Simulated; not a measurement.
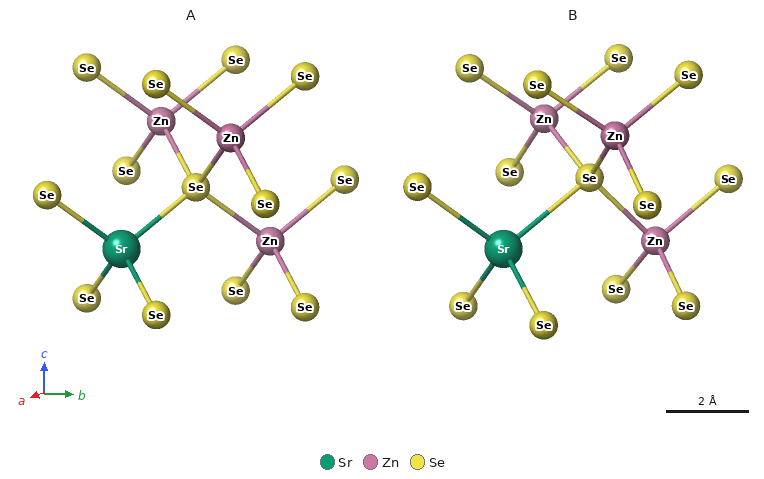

Two geometries of a defect cell of composition SrZn$_{15}$Se$_{16}$, drawn at one scale. One is the start of a relaxation, the other its converged end. The picture is a ball-and-stick view of the atoms within 4.2 Å of the atom that moves most (axes of the conventional cell (2 times the calculation's cell) (origin shifted)), seen slightly off an axis. Lengths and directions refer to the drawn axes.

Computed with DFT PBE, scalar-relativistic, plane waves, PAW. (plane-wave cutoff 420 eV; k-point mesh 2 × 2 × 2; occupations gaussian; smearing width 0.02 eV; mesh shifted by (0.5, 0.5, 0.5); no spin polarisation; atoms relaxed in a fixed cell; force threshold 0.03 eV/Å; at most 40 steps)

Q: Which geometry has the lower energy?

A: Structure B is the relaxed one. After 3 geometry steps the energy has fallen by 2.908 eV per cell of the calculation. Largest force component: 2.5 eV/Å at the start, 0.021 eV/Å at the end. The largest moves, 0.39 Å, are those of Se atoms. By element the largest moves are Se 0.39 Å, Zn 0.08 Å. Sr stays in place. The cell stays as it was. Among the contacts that change: Se–Sr 2.482 → 2.870 Å, Se–Zn 2.482 → 2.439 Å, Se–Zn 2.482 → 2.460 Å. Bond angles that change, for instance: Se–Zn–Se 109.5° → 101.4°, Sr–Se–Zn 109.5° → 102.1°, Zn–Se–Zn 109.5° → 115.8°. Cost: 54 s on 8 threads of Arm Neoverse V1, with other jobs on the host, peak memory 2.3 GiB.
